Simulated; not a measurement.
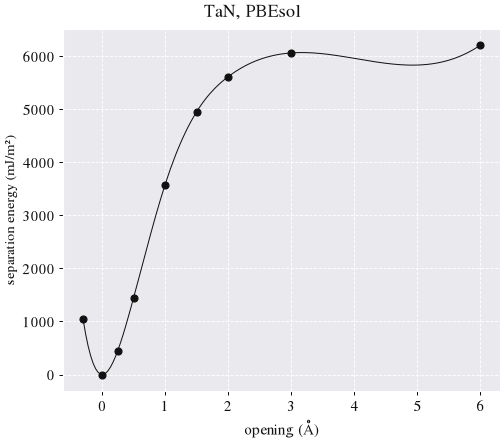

The figure shows the separation energy against opening for TaN, space group Fm-3m (No. 225).

Structure:
```
CELL_PARAMETERS angstrom
2.18784 -2.18784 0.00000
2.18784 0.00000 -2.18784
8.75138 8.75138 8.75138
ATOMIC_POSITIONS crystal
Ta 0.66667 0.66667 0.29167
Ta 0.00000 0.00000 0.12500
Ta 0.33333 0.33333 0.45833
Ta 0.66667 0.66667 0.79167
Ta 0.00000 0.00000 0.62500
Ta 0.33333 0.33333 0.95833
N 0.00000 0.00000 0.37500
N 0.33333 0.33333 0.20833
N 0.66667 0.66667 0.54167
N 0.00000 0.00000 0.87500
N 0.33333 0.33333 0.70833
N 0.66667 0.66667 0.04167
```

How it was computed, with an electronic-structure code: rigid opening of a crystal across a plane by lengthening cell vector c along the normal, one cut a cell, unrelaxed, by plane-wave density functional theory with PAW datasets, free energies less that of the undisturbed cell; scalar-relativistic. Level: PBEsol, no spin polarisation.

- wave cutoff: 420 eV
- k mesh: 22×22×4
- occupations: Gaussian
- smearing width: 0.15 eV
- k shift: (0, 0, 0) (mesh steps)
- start: relaxed
- height of the cut: 0 (fraction of cell vector c)

From this curve and the settings, what does the calculation give for the traction at the same points?

The traction goes from −79 GPa at opening −0.30 Å to 0 GPa at 6.00 Å, not monotonically, with a high of 44 GPa at 0.50 Å.

```json
{"opening (Å)": "-0.30", "traction (GPa)": "-79"}
{"opening (Å)": "0.00", "traction (GPa)": "0"}
{"opening (Å)": "0.25", "traction (GPa)": "32"}
{"opening (Å)": "0.50", "traction (GPa)": "44"}
{"opening (Å)": "1.00", "traction (GPa)": "37"}
{"opening (Å)": "1.50", "traction (GPa)": "19"}
{"opening (Å)": "2.00", "traction (GPa)": "9"}
{"opening (Å)": "3.00", "traction (GPa)": "2"}
{"opening (Å)": "6.00", "traction (GPa)": "0"}
```

Timing: 9 of the runs behind this (PBEsol single point; inputs of 12 atoms) took 27 to 80 s of wall time each (median 63 s), on 2 threads of Intel Xeon 6975P-C (Granite Rapids). Launch command: `dft run input.yaml --threads 2 --pin off --max-ram 5120MiB --backend cpu --events-out ev --progress --plain --runs-dir out`. The hosts were shared with other jobs. The program was a development build.
